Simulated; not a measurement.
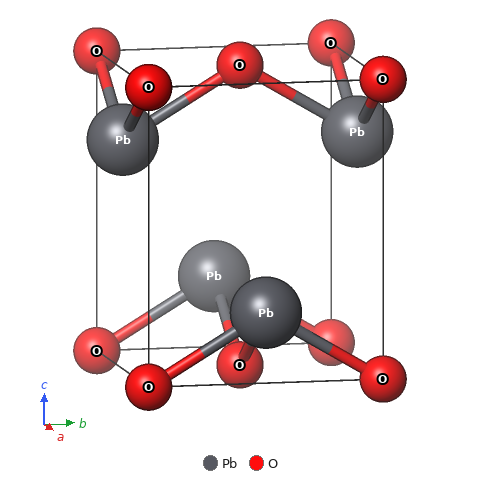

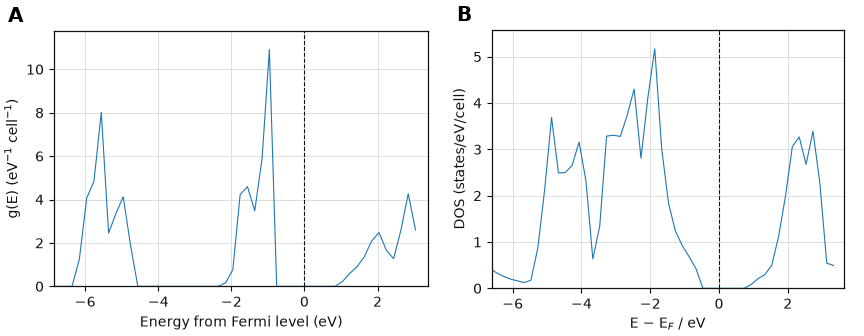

The first picture shows a structure, the second two computed total densities of states of different materials (energies from the Fermi level, put mid-gap where there is a gap). The structure was calculated with DFT, LDA, PAW with the program's default frozen-core files, scalar-relativistic, no spin polarisation.

Question: Which plot belongs to the structure shown?

Answer: B. The structure is PbO, space group P4/nmm (No. 129), 4 atoms in the cell, and the calculation gives a gap of 1.2 eV. The other plot: A is Sr2NCl, space group R-3m, 4 atoms in the cell (PBEsol, gap 1.8 eV).

Of two timed runs behind this (inputs of 4 atoms), the shorter needed 35 s of wall time and the longer 37 s, on one thread of Arm Neoverse V1 or Arm Neoverse V2. The hosts were shared with other jobs. The program was a development build.
